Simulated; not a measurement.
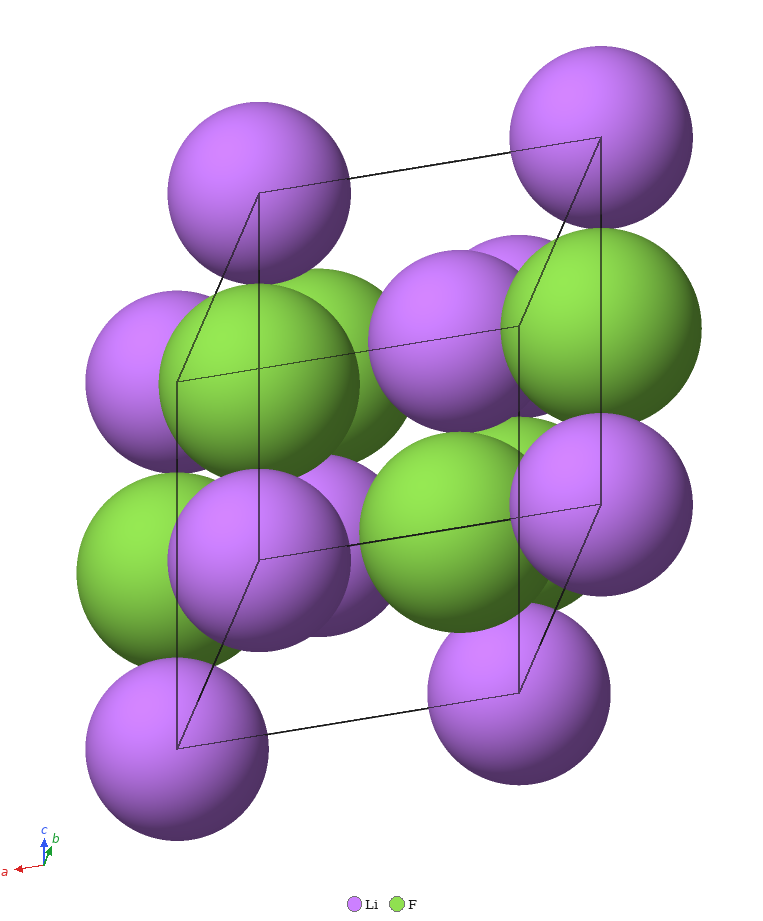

We look at a space-filling model of the crystal from a general direction. The parallelepiped is the conventional unit cell.

- It has the composition LiF.
- It belongs to space group R3m (No. 160) and has a rhombohedral (trigonal R) lattice.
- In the cell are 3 Li, 3 F, which makes 3 formula units.
- About every Li there are eight F in a distorted cubic arrangement. F is surrounded by eight Li in a distorted cubic arrangement.

It derives from a structure listed in the Materials Project. The cell was then strained or its atoms displaced on purpose. The program was used for an electronic-structure calculation on it.

The PBE single point behind this (2 atoms in its input) took 1.3 s of wall time on one thread (processor not recorded). The program was a development build.
